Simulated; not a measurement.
**Run report: Ga₂₃P₂₄ (charge −1), geometry relaxation (part 1 of 3)**

Ga₂₃P₂₄ (defect cell, 47 atoms in the cell, total charge −1), computed with DFT PBE, scalar-relativistic, plane waves, PAW, no spin polarisation.

The structure derives from a Materials Project entry. It belongs to a series of runs on one base structure; here: Ga vacancy (site b), charge -1, atoms relaxed at the host's cell, started again with a moment of 0 μB.

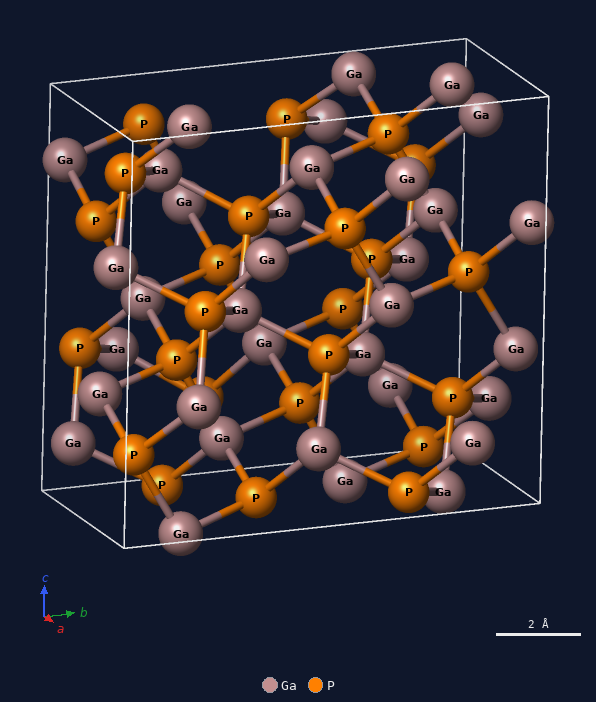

**Figure 1.** The starting structure (ball-and-stick view of the cell of the calculation, seen slightly off an axis). An atom can appear more than once, as a periodic image. Near neighbours in the periodic cell (some may lie outside the picture): Ga has 4 P at 2.36 to 2.41 Å; P has 3 Ga at 2.36 to 2.37 Å; P has 4 Ga at 2.38 to 2.41 Å.

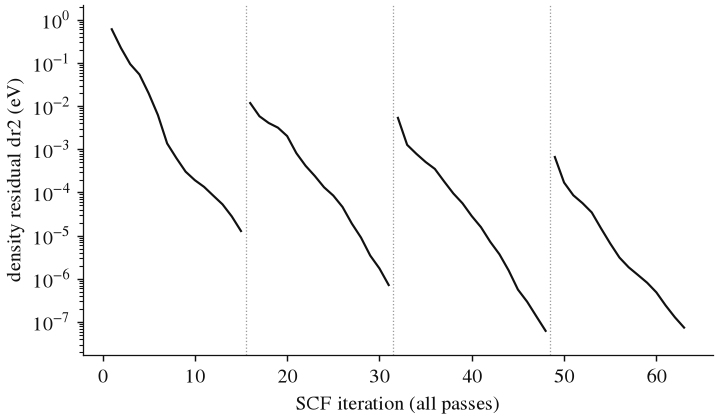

**Figure 2.** Convergence of the self-consistent field: density residual dr2 against the SCF iteration. The dotted lines part the SCF passes of the relaxation: geometry steps, rejected trials and re-solves on a re-selected basis. The passes take 15, 16, 17 and 15 iterations.

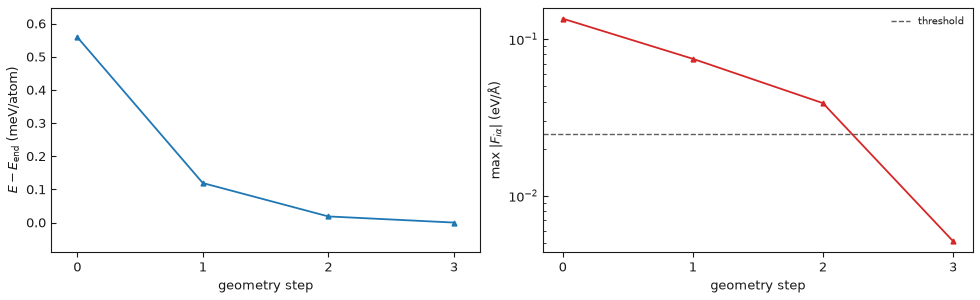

**Figure 3.** Progress of the relaxation, step by step (the first geometry is step 0 here and step 1 in the log).

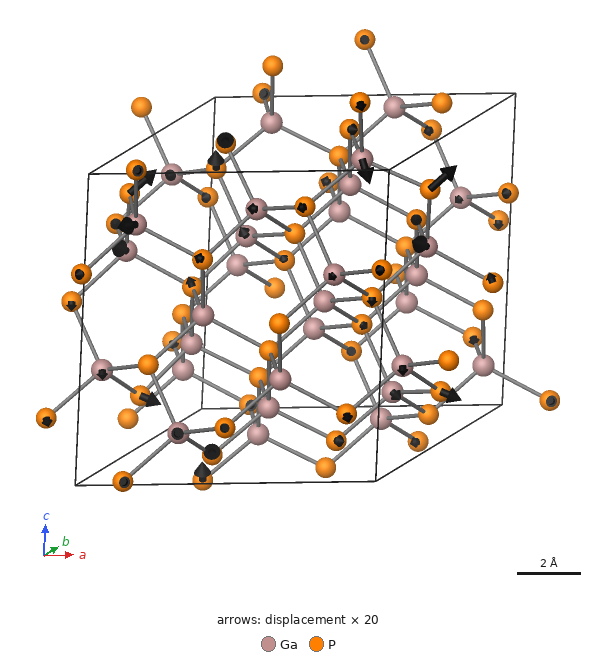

**Figure 4.** The starting structure with the displacements as black arrows, magnified 20 times (ball-and-stick view of the cell of the calculation, with bonded neighbours outside it, seen slightly off an axis). The energy falls by 0.6 meV per atom in 3 geometry steps. The largest force component goes from 0.14 to 0.0051 eV/Å. The atom that moves furthest is P24 (0.059 Å). Largest moves by element: P 0.059 Å, Ga 0.043 Å. The cell doesn't change. Distances before and after: Ga12–P26 2.402 → 2.413 Å, Ga1–P37 2.367 → 2.376 Å, Ga15–P40 2.372 → 2.363 Å, Ga5–P29 2.399 → 2.391 Å. Among the angles that change: P24–Ga13–P38 115.6° → 118.8°, Ga12–P24–Ga13 105.0° → 102.5°. (Atoms are counted from 1 in the order of the input.)

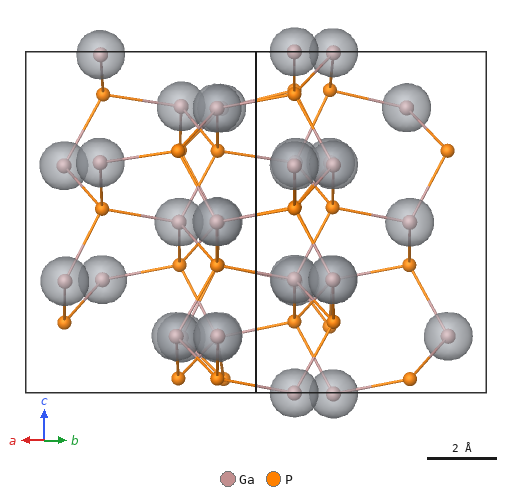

**Figure 5.** Isosurface of the valence electron density at 1 e/Å³ (grey), seen along [110]. Sticks mark near contacts. The outline is the calculation cell. At this value the density breaks into separate islands; it holds about 50 % of the electrons treated as valence (semicore included). It is pinched off along the Ga–P (2.36 Å) and Ga–P (2.40 Å) contacts. On the grid the lowest density along these lines, outside the cores, is 0.53 e/Å³ (Ga–P, 2.36 Å) and 0.5 e/Å³ (Ga–P, 2.40 Å). The fields are those of the smooth PAW valence density.

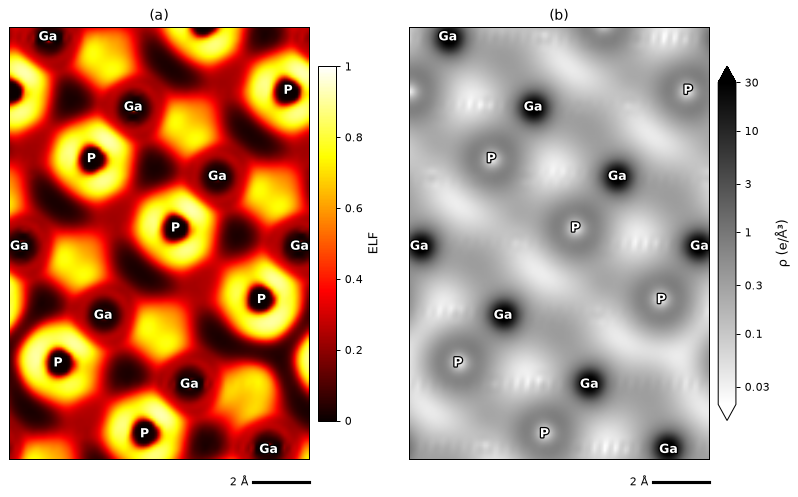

**Figure 6.** (a) electron localisation function; (b) valence electron density on the (101̄) plane of the calculation cell. The section cuts through Ga and P sites. Ga–P (2.36 Å): ρ is about 0.55 e/Å³ halfway; the ELF is about 0.75 at the midpoint. Ga–P (2.39 Å): ρ at the midpoint is about 0.53 e/Å³; the ELF is about 0.75 at the midpoint. Away from the nuclei the density in this plane falls to 0.02 e/Å³ at its lowest. The strong features right at Ga lie inside the PAW spheres (semicore, d or f shells) and say nothing about bonding.

The input and output of the run follow.

The input
```yaml
crystal:
  lattice:
    - [7.7621949439, 0.0, -6.3938253771]
    - [-3.881097472, -6.7222580106, -6.3938253771]
    - [-3.881097472, 6.7222580106, -6.3938253771]
  atoms:
    - { symbol: Ga, position: [0.3292855877, 0.5000857266, 0.673082457] }
    - { symbol: Ga, position: [0.0018995991, 0.1726884021, 0.328611704] }
    - { symbol: Ga, position: [0.8397491237, 0.4959522544, 0.1667523933] }
    - { symbol: Ga, position: [0.4952783707, 0.1685662658, 0.8393550687] }
    - { symbol: Ga, position: [0.6666192423, 0.3333428641, 0.5004496297] }
    - { symbol: Ga, position: [0.3334190599, 0.0064157904, 0.162618921] }
    - { symbol: Ga, position: [0.0060217354, 0.6619450374, 0.8352329325] }
    - { symbol: Ga, position: [0.1666761975, 0.833782963, 0.4999525757] }
    - { symbol: Ga, position: [0.6671162964, 0.833285909, 9.5308e-06] }
    - { symbol: Ga, position: [0.8328766837, -0.0004566496, 0.6662100171] }
    - { symbol: Ga, position: [0.4994742246, 0.6661408913, 0.332807558] }
    - { symbol: Ga, position: [0.8396612158, 0.1681207507, -0.0050862187] }
    - { symbol: Ga, position: [0.0014540841, 0.3282471147, 0.6729945491] }
    - { symbol: Ga, position: [0.6670729872, 0.0007860764, 0.3321934496] }
    - { symbol: Ga, position: [0.497283724, 0.330392354, 0.16264393] }
    - { symbol: Ga, position: [0.161580448, 0.0063278824, 0.8347874174] }
    - { symbol: Ga, position: [0.3330182306, 0.1668990944, 0.501146258] }
    - { symbol: Ga, position: [0.0002324277, 0.8344795913, 0.166351564] }
    - { symbol: Ga, position: [0.6678129246, 0.4996848973, 0.8335657611] }
    - { symbol: Ga, position: [0.8341194097, 0.6655267829, 0.5004063205] }
    - { symbol: Ga, position: [0.3293105967, 0.6639503907, -0.0029409793] }
    - { symbol: Ga, position: [0.4988601163, 0.8337396538, 0.6674527431] }
    - { symbol: Ga, position: [0.1637256873, 0.4959772634, 0.3306170574] }
    - { symbol: P, position: [0.0502807632, 0.2169474299, 0.8836140965] }
    - { symbol: P, position: [0.2077693893, 0.3756459896, 0.5424376134] }
    - { symbol: P, position: [0.8755714795, 0.0436074058, 0.2075544219] }
    - { symbol: P, position: [0.70910428, 0.374436056, 0.0423126562] }
    - { symbol: P, position: [0.3742210886, 0.0422381461, 0.7102740725] }
    - { symbol: P, position: [0.5414830182, 0.2091718589, 0.3745297483] }
    - { symbol: P, position: [0.2089793229, 0.8757709467, 0.0411027227] }
    - { symbol: P, position: [0.8769407391, 0.5408877552, 0.7089048128] }
    - { symbol: P, position: [0.0425051922, 0.7078630817, 0.3748163516] }
    - { symbol: P, position: [0.541196415, 0.7081496849, 0.8758385256] }
    - { symbol: P, position: [0.7080450651, 0.8747117318, 0.5413783984] }
    - { symbol: P, position: [0.3752804819, 0.5419471486, 0.2086138152] }
    - { symbol: P, position: [0.0506517763, 0.3734395639, 0.1960013725] }
    - { symbol: P, position: [0.2067728972, 0.5293347059, 0.8839851096] }
    - { symbol: P, position: [0.8761494338, 0.2085320072, 0.5410467528] }
    - { symbol: P, position: [0.7096273045, 0.5416914392, 0.3745176892] }
    - { symbol: P, position: [0.3626680392, 0.217318443, 0.0401062305] }
    - { symbol: P, position: [0.5412861193, 0.3752748111, 0.7091733018] }
    - { symbol: P, position: [0.2086081445, 0.0425066351, 0.3746194526] }
    - { symbol: P, position: [0.8758399685, 0.7079527859, 0.0419414778] }
    - { symbol: P, position: [0.0418653406, 0.8743800861, 0.7094827671] }
    - { symbol: P, position: [0.5411843558, 0.8762939711, 0.2083581058] }
    - { symbol: P, position: [0.7077134195, 0.0428161004, 0.8751986739] }
    - { symbol: P, position: [0.3750247725, 0.7078510225, 0.5429606378] }
  host:
    lattice:
      - [3.881097472, 0.0, 0.0]
      - [-1.940548736, 3.3611290053, 0.0]
      - [0.0, 0.0, 6.3938253771]
    atoms:
      - { symbol: Ga, position: [0.6666666667, 0.3333333333, 0.4999503391] }
      - { symbol: Ga, position: [0.3333333333, 0.6666666667, -4.96609e-05] }
      - { symbol: P, position: [0.6666666667, 0.3333333333, 0.8740496609] }
      - { symbol: P, position: [0.3333333333, 0.6666666667, 0.3740496609] }
total_charge: -1
basis:
  ecutwfc: 420
  xc_grid: 2
kpoints:
  mp_grid: { grid: [2, 2, 2], shift: [0.5, 0.5, 0.5] }
hamiltonian:
  xc: pbe
scf:
  occupations: { method: gaussian, width: 0.01 }
output:
  forces: true
  stress: false
  eigenvalues: true
  charged_corrections:
    defect_position: [0.16668322, 0.33334989, 1.655e-05]
    epsilon: [[12.175, 0.0, 0.0], [0.0, 12.175, 0.0], [0.0, 0.0, 12.9624]]
  write_density: true
  write_potential: true
  elf: true
  volumetric_format: npy
relax:
  adjacent_minimum: "off"
  f_tol: 0.025
  max_steps: 45
```

Command:
```bash
dft run input.yaml --threads 4 --pin off --max-ram 10240MiB --backend cpu --events-out ev --progress --plain --runs-dir out
```

Output
```
Engine: dft, x86_64-unknown-linux-gnu
Pseudopotentials: kind: paw
Pseudopotential: Ga, paw, valence charge 13, recommended cutoff 420 eV (normal), Ga.paw
Pseudopotential: P, paw, valence charge 5, recommended cutoff 420 eV (normal), P.paw
Functional definition: PBE
  parameter kappa = 0.804
  parameter beta = 0.06672455060314922
  exchange = pbe_x(kappa = kappa, mu = beta*pi^2/3)
  correlation = pbe_c(beta = beta)
Crystal: 47 atoms, lattice volume = 1000.879 Å³
Basis set: ecut = 420 eV, 19509 PW (Γ), exchange–correlation on 144×144×144 points (8 copies of the dense FFT grid, shifted against one another)
Bands: 257, of which v1, the nominal top of the filled ones, is band 210 counted from 1 (209 counted from 0)
Symmetry: 3 space group operations
Space group: R3 (ITA 146), of the structure as read, at distance tolerance 1.0e-4 Å
k-points: 2 of 8 (time reversal used)
Non-local potential: Ga, projectors of the file, l = 0: 2, l = 1: 2, l = 2: 3, l = 3: 1
Non-local potential: P, projectors of the file, l = 0: 2, l = 1: 2, l = 2: 2
PAW form: soft (Blöchl's): semilocal exchange-correlation on the pseudo side does not see the compensation charge
PAW one-centre angular grid: Ga, 590 points (default); XC on 64 Gauss nodes
PAW one-centre angular grid: P, 110 points (default); XC on 64 Gauss nodes
Initial density: superposition of atomic densities (neutral atoms scaled as one to the charged cell's electrons: chi_scale 0, normalization atom), corrected by the library's trained network
Initial wavefunctions: pseudopotential atomic-orbital guess
Functional: x = pbe(κ = 0.804, μ = 0.2195149727645171), c = pbe(β = 0.06672455060314922)
SCF iter   1: F=—  HF=-105155.471782 eV  |F-HF|=—  |Δ(HF+E_count)|=         —  Δρ=8.38e-3  dr2=6.05e-1  ethr=1.77e-3  ⟨swp⟩=8.0  Hψ=2153  notcnv=0  defer=5
preconditioner: auto → LDOS  [insulator: Δε(μ)=0.106 eV  Ē_g=13.356 eV  σ=0.010 eV  W_gap=0.67  n_scr=220 (ndim 8)  ℏωp=24.1 eV  f_vac=0.024  D(μ)=77.13/eV (n_scr^D=840)  ε∞_Penn≈4.2  β→1.0]
SCF iter   2: F=—  HF=-105155.293560 eV  |F-HF|=—  |Δ(HF+E_count)|=   1.78e-1  Δρ=5.69e-3  dr2=2.22e-1  ethr=1.44e-4  ⟨swp⟩=3.0  Hψ=1044  notcnv=0  defer=78
SCF iter   3: F=—  HF=-105155.206086 eV  |F-HF|=—  |Δ(HF+E_count)|=   8.75e-2  Δρ=1.93e-3  dr2=9.42e-2  ethr=5.29e-5  ⟨swp⟩=3.0  Hψ=886  notcnv=0  defer=78
SCF iter   4: F=—  HF=-105155.189050 eV  |F-HF|=—  |Δ(HF+E_count)|=   1.70e-2  Δρ=1.15e-3  dr2=5.42e-2  ethr=2.24e-5  ⟨swp⟩=2.0  Hψ=745  notcnv=0  defer=78
SCF iter   5: F=—  HF=-105155.184317 eV  |F-HF|=—  |Δ(HF+E_count)|=   4.73e-3  Δρ=6.81e-4  dr2=1.98e-2  ethr=1.29e-5  ⟨swp⟩=2.0  Hψ=713  notcnv=0  defer=78
SCF iter   6: F=—  HF=-105155.182014 eV  |F-HF|=—  |Δ(HF+E_count)|=   2.30e-3  Δρ=4.32e-4  dr2=6.23e-3  ethr=4.72e-6  ⟨swp⟩=3.0  Hψ=814  notcnv=0  defer=78
SCF iter   7: F=—  HF=-105155.181426 eV  |F-HF|=—  |Δ(HF+E_count)|=   5.88e-4  Δρ=2.01e-4  dr2=1.37e-3  ethr=1.48e-6  ⟨swp⟩=2.0  Hψ=841  notcnv=0  defer=78
SCF iter   8: F=—  HF=-105155.181317 eV  |F-HF|=—  |Δ(HF+E_count)|=   1.09e-4  Δρ=1.35e-4  dr2=6.27e-4  ethr=3.27e-7  ⟨swp⟩=2.0  Hψ=698  notcnv=0  defer=78
SCF iter   9: F=—  HF=-105155.181311 eV  |F-HF|=—  |Δ(HF+E_count)|=   5.37e-6  Δρ=9.80e-5  dr2=3.04e-4  ethr=1.49e-7  ⟨swp⟩=3.0  Hψ=755  notcnv=0  defer=78
SCF iter  10: F=—  HF=-105155.181291 eV  |F-HF|=—  |Δ(HF+E_count)|=   2.00e-5  Δρ=7.75e-5  dr2=1.93e-4  ethr=7.24e-8  ⟨swp⟩=2.0  Hψ=749  notcnv=0  defer=78
SCF iter  11: F=—  HF=-105155.181281 eV  |F-HF|=—  |Δ(HF+E_count)|=   1.03e-5  Δρ=6.36e-5  dr2=1.35e-4  ethr=4.59e-8  ⟨swp⟩=1.0  Hψ=436  notcnv=0  defer=78
SCF iter  12: F=—  HF=-105155.181276 eV  |F-HF|=—  |Δ(HF+E_count)|=   4.49e-6  Δρ=5.07e-5  dr2=8.45e-5  ethr=3.22e-8  ⟨swp⟩=2.0  Hψ=595  notcnv=0  defer=78
SCF iter  13: F=—  HF=-105155.181270 eV  |F-HF|=—  |Δ(HF+E_count)|=   5.99e-6  Δρ=3.77e-5  dr2=5.32e-5  ethr=2.01e-8  ⟨swp⟩=2.0  Hψ=655  notcnv=0  defer=78
SCF iter  14: F=—  HF=-105155.181267 eV  |F-HF|=—  |Δ(HF+E_count)|=   3.44e-6  Δρ=2.54e-5  dr2=2.80e-5  ethr=1.27e-8  ⟨swp⟩=2.0  Hψ=695  notcnv=0  defer=78
SCF iter  15: F=-105155.181253 eV  HF=-105155.181265 eV  |F-HF|=1.23e-5  |Δ(HF+E_count)|=   1.98e-6  Δρ=1.58e-5  dr2=1.28e-5  ethr=3.72e-9  ⟨swp⟩=19.5  Hψ=5712  notcnv=0
SCF 1 converged in 15 iterations: F = -105155.181253 eV  dr2 = 1.28e-5
  greatest PAW one-centre occupation: 0.994 electrons in one spin orbital (limit 2), on the Ga atom at site 15 (counted from 0), in its partial waves of l = 2
relax step   1: F+E_penalty+E_count = -105155.18125270 eV  Δ(F+E_penalty+E_count) = +0.000e0 eV  max|allowed force component| = 1.355e-1 eV/Å  Δτ_max = 0.0000 Å  (15 SCF iters, dr2 threshold 1.56e-5 eV, accepted)
Initial density: handed on by an earlier stage of this run
Initial wavefunctions: those handed on with the density
iter 1 solved again at ethr=2.71e-6 eV; its pass at ethr=3.10e-3 eV (dr2=1.14e-2 eV) is discarded
SCF iter   1: F=—  HF=-105155.203098 eV  |F-HF|=—  |Δ(HF+E_count)|=         —  Δρ=1.21e-3  dr2=1.18e-2  ethr=2.71e-6  ⟨swp⟩=3.0  Hψ=1439  notcnv=0  defer=78
preconditioner: auto → LDOS  [insulator: Δε(μ)=0.076 eV  Ē_g=13.591 eV  σ=0.010 eV  W_gap=0.67  n_scr=220 (ndim 8)  ℏωp=24.1 eV  f_vac=0.020  D(μ)=77.13/eV (n_scr^D=840)  ε∞_Penn≈4.1  β→1.0]
SCF iter   2: F=—  HF=-105155.202700 eV  |F-HF|=—  |Δ(HF+E_count)|=   3.97e-4  Δρ=3.95e-4  dr2=5.84e-3  ethr=2.71e-6  ⟨swp⟩=2.0  Hψ=597  notcnv=0  defer=78
SCF iter   3: F=—  HF=-105155.202394 eV  |F-HF|=—  |Δ(HF+E_count)|=   3.06e-4  Δρ=3.19e-4  dr2=4.08e-3  ethr=1.39e-6  ⟨swp⟩=2.5  Hψ=698  notcnv=0  defer=78
SCF iter   4: F=—  HF=-105155.202278 eV  |F-HF|=—  |Δ(HF+E_count)|=   1.17e-4  Δρ=2.79e-4  dr2=3.18e-3  ethr=9.71e-7  ⟨swp⟩=3.0  Hψ=860  notcnv=0  defer=78
SCF iter   5: F=—  HF=-105155.202088 eV  |F-HF|=—  |Δ(HF+E_count)|=   1.90e-4  Δρ=2.32e-4  dr2=2.03e-3  ethr=7.58e-7  ⟨swp⟩=2.0  Hψ=674  notcnv=0  defer=78
SCF iter   6: F=—  HF=-105155.201774 eV  |F-HF|=—  |Δ(HF+E_count)|=   3.14e-4  Δρ=1.45e-4  dr2=8.15e-4  ethr=4.84e-7  ⟨swp⟩=2.0  Hψ=580  notcnv=0  defer=78
SCF iter   7: F=—  HF=-105155.201993 eV  |F-HF|=—  |Δ(HF+E_count)|=   2.19e-4  Δρ=1.15e-4  dr2=4.15e-4  ethr=1.94e-7  ⟨swp⟩=2.0  Hψ=444  notcnv=0  defer=78
SCF iter   8: F=—  HF=-105155.201964 eV  |F-HF|=—  |Δ(HF+E_count)|=   2.86e-5  Δρ=8.65e-5  dr2=2.41e-4  ethr=9.87e-8  ⟨swp⟩=2.0  Hψ=440  notcnv=0  defer=78
SCF iter   9: F=—  HF=-105155.201954 eV  |F-HF|=—  |Δ(HF+E_count)|=   1.01e-5  Δρ=6.28e-5  dr2=1.32e-4  ethr=5.74e-8  ⟨swp⟩=2.0  Hψ=641  notcnv=0  defer=78
SCF iter  10: F=—  HF=-105155.201945 eV  |F-HF|=—  |Δ(HF+E_count)|=   8.64e-6  Δρ=4.50e-5  dr2=8.49e-5  ethr=3.14e-8  ⟨swp⟩=2.5  Hψ=790  notcnv=0  defer=78
SCF iter  11: F=—  HF=-105155.201939 eV  |F-HF|=—  |Δ(HF+E_count)|=   5.99e-6  Δρ=3.16e-5  dr2=4.62e-5  ethr=2.02e-8  ⟨swp⟩=2.0  Hψ=641  notcnv=0  defer=78
SCF iter  12: F=—  HF=-105155.201935 eV  |F-HF|=—  |Δ(HF+E_count)|=   3.83e-6  Δρ=2.08e-5  dr2=1.92e-5  ethr=1.10e-8  ⟨swp⟩=2.0  Hψ=642  notcnv=0  defer=78
SCF iter  13: F=—  HF=-105155.201934 eV  |F-HF|=—  |Δ(HF+E_count)|=   1.69e-6  Δρ=1.52e-5  dr2=9.04e-6  ethr=4.58e-9  ⟨swp⟩=2.0  Hψ=642  notcnv=0  defer=78
SCF iter  14: F=—  HF=-105155.201933 eV  |F-HF|=—  |Δ(HF+E_count)|=   8.00e-7  Δρ=1.08e-5  dr2=3.46e-6  ethr=2.15e-9  ⟨swp⟩=2.0  Hψ=692  notcnv=0  defer=78
SCF iter  15: F=—  HF=-105155.201933 eV  |F-HF|=—  |Δ(HF+E_count)|=   2.97e-7  Δρ=8.01e-6  dr2=1.74e-6  ethr=8.24e-10  ⟨swp⟩=2.0  Hψ=791  notcnv=0  defer=78
SCF iter  16: F=-105155.201932 eV  HF=-105155.201932 eV  |F-HF|=4.78e-7  |Δ(HF+E_count)|=   2.27e-7  Δρ=4.88e-6  dr2=7.19e-7  ethr=2.73e-10  ⟨swp⟩=18.5  Hψ=4168  notcnv=0
SCF 2 converged in 16 iterations: F = -105155.201932 eV  dr2 = 7.19e-7
  greatest PAW one-centre occupation: 0.994 electrons in one spin orbital (limit 2), on the Ga atom at site 11 (counted from 0), in its partial waves of l = 2
relax step   2: F+E_penalty+E_count = -105155.20193200 eV  Δ(F+E_penalty+E_count) = -2.068e-2 eV  max|allowed force component| = 7.509e-2 eV/Å  Δτ_max = 0.0445 Å  (16 SCF iters, dr2 threshold 1.15e-6 eV, accepted)
```

Run time: the PBE relaxation behind this (47 atoms in its input) took 60 s (wall time) on 4 threads of virtual AMD Turin (Zen 5), with a peak memory of 2.7 GiB. The machine was shared, and the program was a development build.
